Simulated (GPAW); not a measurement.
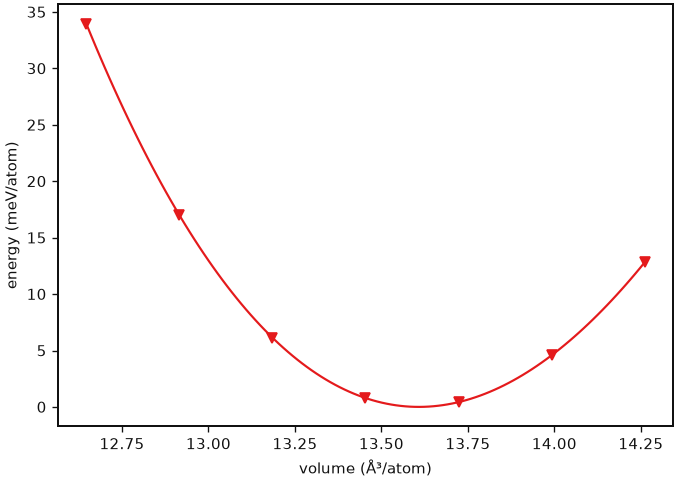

The plot gives the computed energy against volume for Al₂O₃, space group P-6m2 (No. 187).

The given structure:
```
CELL_PARAMETERS angstrom
2.88432 0.00000 0.00000
-1.44216 2.49790 0.00000
0.00000 0.00000 9.33675
ATOMIC_POSITIONS crystal
Al 0.00000 0.00000 0.85001
Al 0.00000 0.00000 0.14999
O 0.33333 0.66667 0.77768
O 0.66667 0.33333 0.00000
O 0.33333 0.66667 0.22232
```

How it was computed, with GPAW 26.7.0: PAW DFT in plane waves, on a grid or in atomic orbitals, no spin polarisation; energies at scaled volumes of the given cell, shape and fractions fixed, counted from the fit's minimum, third-order Birch-Murnaghan fit. Level: PBE.

- k mesh: 11×11×3
- occupations: Fermi–Dirac
- smearing width: 0.05 eV
- potentials: GPAW PAW data sets (gpaw data 1.2.1)
- wave cutoff: 800 eV
- program settings: basis pw

From this curve and the settings, what does the calculation give for the pressure at the same points?

The pressure falls from 11.93 GPa at volume 12.65 Å³/atom to −6.16 GPa at 14.26 Å³/atom, and changes sign near 13.60 Å³/atom.

| volume (Å³/atom) | pressure (GPa) |
| --- | --- |
| 12.65 | 11.93 |
| 12.92 | 8.10 |
| 13.18 | 4.65 |
| 13.45 | 1.53 |
| 13.72 | −1.30 |
| 13.99 | −3.85 |
| 14.26 | −6.16 |

Limits of the calculation: the atomic fractions, and in a volume scan the shape, are frozen while scaling, which makes layered, chain and framework solids too stiff.

Cost: the PBE equation of state behind this (5 atoms in its input) took 3.7 min on one thread of Intel Xeon at 2.6 GHz (Ice Lake). The host was shared with other jobs.
